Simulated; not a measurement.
System: AlNi3.

Input file:

```
crystal:
  lattice:
    - [2.7984078505, -2.7984078505, 0.0]
    - [2.7984078505, 0.0, -2.7984078505]
    - [5.596815701, 5.596815701, 5.596815701]
  atoms:
    - { symbol: Al, position: [0.6666666667, 0.6666666667, 0.8333333333] }
    - { symbol: Al, position: [1.0, 0.0, 0.5] }
    - { symbol: Al, position: [0.3333333333, 0.3333333333, 0.1666666667] }
    - { symbol: Ni, position: [0.6666666667, 0.6666666667, 0.5833333333] }
    - { symbol: Ni, position: [1.0, 0.0, 0.25] }
    - { symbol: Ni, position: [0.3333333333, 0.3333333333, 0.9166666667] }
    - { symbol: Ni, position: [0.3333333333, 0.3333333333, 0.6666666667] }
    - { symbol: Ni, position: [0.6666666667, 0.6666666667, 0.3333333333] }
    - { symbol: Ni, position: [0.0, 0.0, 0.0] }
    - { symbol: Ni, position: [0.6666666667, 0.6666666667, 0.0833333333] }
    - { symbol: Ni, position: [1.0, 0.0, 0.75] }
    - { symbol: Ni, position: [0.3333333333, 0.3333333333, 0.4166666667] }
basis:
  ecutwfc: 420
kpoints:
  mp_grid: { grid: [14, 14, 5] }
hamiltonian:
  xc: pbesol
scf:
  occupations: { method: gaussian, width: 0.15 }
output:
  forces: true
  stress: true
  eigenvalues: true
  write_density: true
  write_potential: true
  elf: true
  volumetric_format: npy
```

Command:

```sh
dft run input.yaml --threads 2 --pin off --max-ram 5120MiB --backend cpu --events-out ev --progress --plain --runs-dir out
```

Space group Fm-3m; a structure from a database of computed crystals, not necessarily the ambient phase; computed without spin polarisation.

All numbers below come from DFT PBEsol, scalar-relativistic, plane waves, PAW.

Q: Predict the valence pseudo-density and electron localisation function between the atoms.

A: Al–Ni (2.42 Å): ρ at the midpoint is about 0.34 e/Å³; the ELF is about 0.40 at the midpoint.
Ni–Ni (2.42 Å): the density is about 0.36 e/Å³ at the midpoint; the ELF is about 0.25 at the midpoint (no localised pair shows between them).

Q: Metal or insulator at this level of theory?

A: It has no gap at the Fermi level in this calculation.

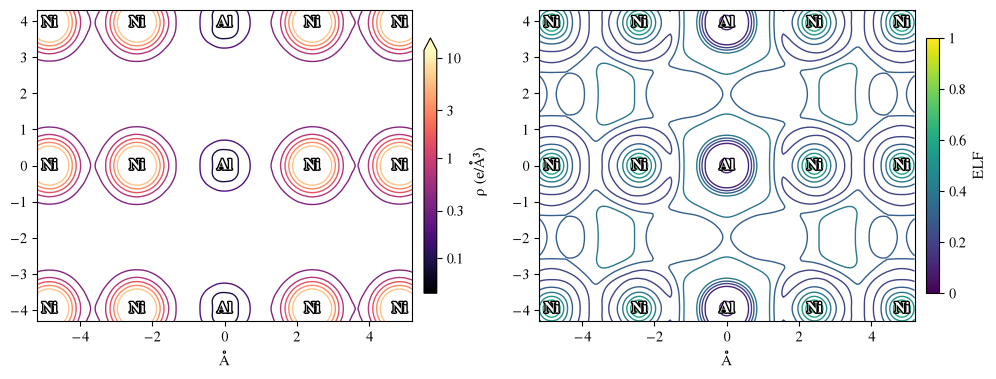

Computed valence pseudo-density and electron localisation function on the (110) plane of the calculation cell, in this order. 

Core electrons are frozen (PAW), and the valence fields are smoothed inside the atomic spheres.

The PBEsol single point behind this (12 atoms in its input) needed 50 s of wall time on 2 threads of Arm Neoverse V2, with a peak memory of 1.2 GiB. The host was shared, so the time is rough. The program was a development build.
